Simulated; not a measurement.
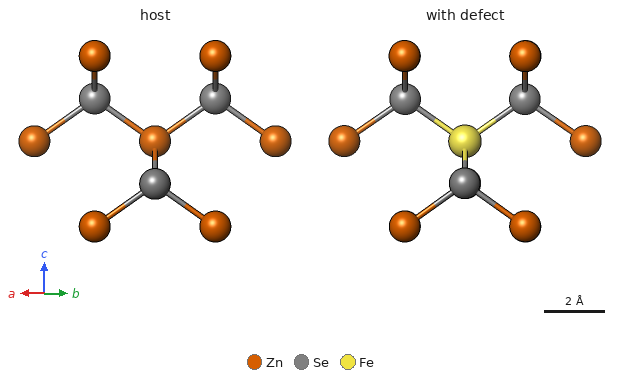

Left: perfect ZnSe. Right: the same region with one point defect, after relaxing the atoms in a supercell of 32 sites. Style: ball-and-stick. Shown: the atoms within 4.6 Å of one point, in a slice 5.0 Å thick across the line of sight, along [110].

The calculation used an electronic-structure code, DFT PBE, scalar-relativistic, plane waves, PAW. (plane-wave cutoff 420 eV; k-point mesh 2 × 2 × 2; occupations gaussian; smearing width 0.01 eV; mesh shifted by (0.5, 0.5, 0.5); collinear spin) The cell is small and the k-mesh coarse, so the numbers are rough. The axes drawn are those of the host's conventional cell.

### What kind of defect was made?

A zinc atom is replaced by iron.

The charge state of the cell is 0.

### What does the relaxation do around it?

In the host the Zn atom has 4 Se at 2.48 Å; the Fe atom ends with 4 Se at 2.46 Å. Of the host's atoms, a selenium atom moves furthest from its site, by 0.03 Å. The cell's net moment is 4.00 μB.

Wall times with 32 atoms in the input, where recorded: PBE single point, 12 s on 4 threads of Intel Xeon Platinum 8488C (Sapphire Rapids); PBE relaxation, 11 min on 4 threads of Arm Neoverse V2. This isn't a like-for-like benchmark. The machines were shared with other jobs. The program was a development build.
